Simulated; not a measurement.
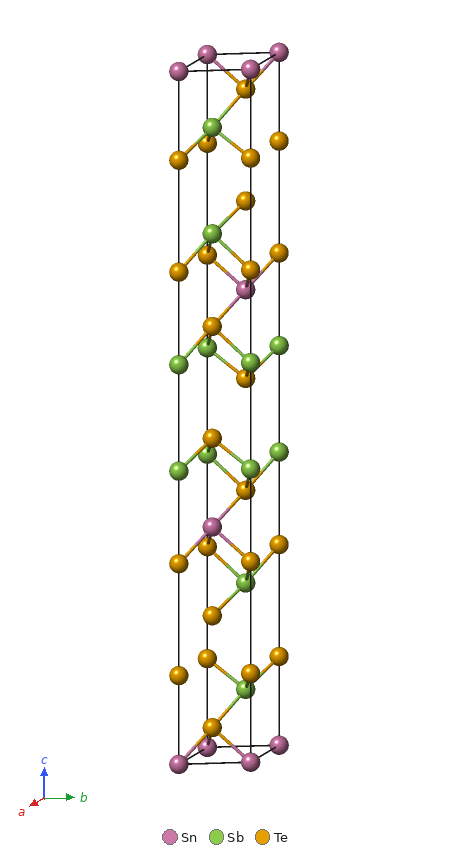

Shown here is a ball-and-stick view of the crystal, taken slightly off an axis. The frame is the conventional unit cell; atoms at its boundary are shown with their periodic copies.

SnSb2Te4, space group R-3m (No. 166), a = 4.355 Å, b = 4.355 Å, c = 43.170 Å, α = 90.00°, β = 90.00°, γ = 120.00°. The initial geometry was a structure as deposited in the Crystallography Open Database. Earlier steps of the study may have refined or changed the cell and positions. The program was used for an electronic-structure calculation on it.

This one geometry was computed with an electronic-structure code (DFT, plane waves, PAW) at six levels of theory: PBE with spin-orbit coupling, Hartree-Fock, r2SCAN, PBE0, HSE06 and LDA. It was relaxed beforehand with r2SCAN.

> Which level gives the highest pressure at this volume, and what does that say about its equilibrium volume?

Highest: Hartree-Fock (3.8 GPa), which points to the largest equilibrium volume. Lowest, with the smallest volume: LDA (-2.6 GPa). Levels within 0.5 GPa of each other can't be told apart.

> How does the band gap change with the level of theory?

PBE with spin-orbit coupling: a gap of 0.19 eV, indirect; LDA: a gap of 0.38 eV, indirect; r2SCAN: a gap of 0.59 eV, direct; HSE06: a gap of 0.70 eV, direct; PBE0: a gap of 1.21 eV, direct; Hartree-Fock: a gap of 4.15 eV, direct.

> Collect the results in a table.

| level | cutoff (eV) | k-mesh of the run's cell | gap (eV) | pressure (GPa) |
| --- | --- | --- | --- | --- |
| PBE with spin-orbit coupling | 420 | 8×8×8 | 0.19 | 0.9 |
| Hartree-Fock | 420 | 4×4×4 | 4.15 | 3.8 |
| r2SCAN | 500 | 8×8×8 | 0.59 | 0.1 |
| PBE0 | 420 | 4×4×4 | 1.21 | -0.8 |
| HSE06 | 420 | 4×4×4 | 0.70 | -0.8 |
| LDA | 420 | 8×8×8 | 0.38 | -2.6 |

Gaps are taken on the k-mesh, the band path or extra points of each run.

Timing: 6 timed runs behind this (inputs of 7 atoms) took 8.1 s to 4.1 min of wall time each (median 2.5 min), on 4 threads of Intel Xeon 6975P-C (Granite Rapids). For example: LDA single point, 8.1 s; r2SCAN single point, 17 s; HSE06 single point, 3.5 min; PBE0 single point, 3.9 min. Launch command: `dft run input.yaml --threads 4 --pin off --max-ram 7372MiB --backend cpu --events-out ev --progress --plain --runs-dir out`. This isn't a like-for-like benchmark. The hosts were shared, and the program was a development build.
